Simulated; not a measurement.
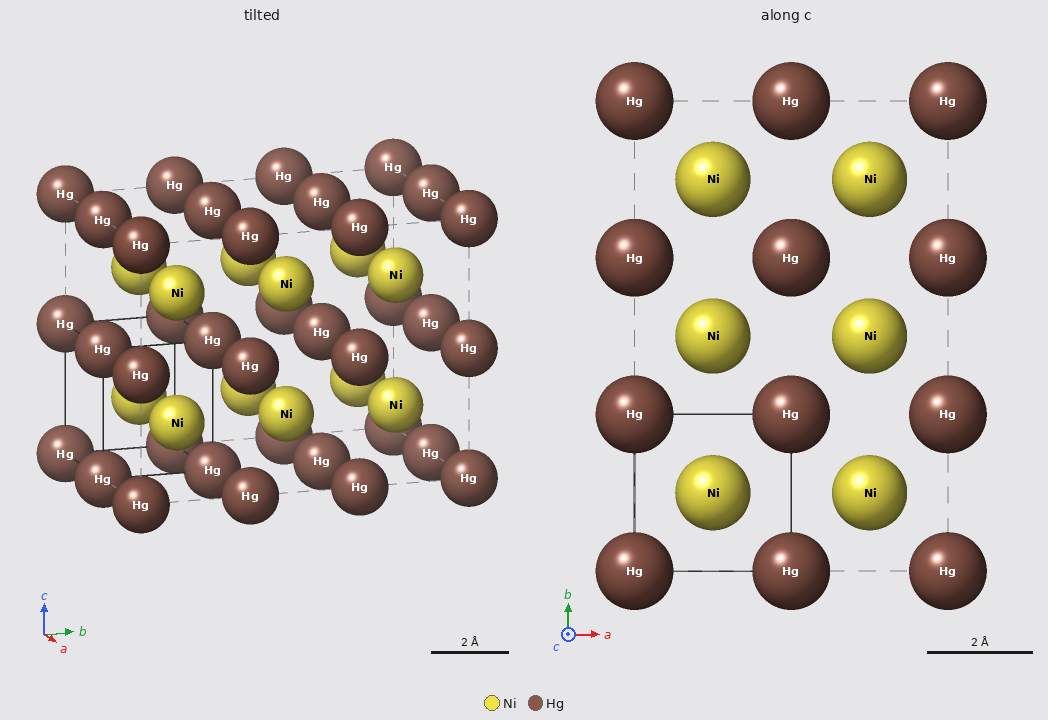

The figure gives a spheres-only picture of the atoms, viewed slightly off an axis and along the c axis. The structure is repeated 2×3×2 times; solid lines mark one conventional unit cell. Cell: a = 3.006 Å, b = 3.006 Å, c = 3.468 Å, α = 90.00°, β = 90.00°, γ = 90.00°.

Notes on the structure:

The structure is one of NiHg. The space group is P4/mmm (No. 123); the lattice is primitive tetragonal. There are 2 atoms in the cell: 1 Ni, 1 Hg.

Starting structure: a structure listed in the Materials Project. The cell was then strained or its atoms displaced on purpose. A calculation with the program used it as input.

At this level of theory the cell isn't at rest (stretched, at -12 GPa), so its distances can differ from those at equilibrium, the more so the softer the solid.

The run behind this (2 atoms in its input) took 2 s of wall time on 4 threads of Intel Xeon Platinum 8488C (Sapphire Rapids), with a peak memory of 0.41 GiB. The host was shared, so the time is rough. The program was a development build.
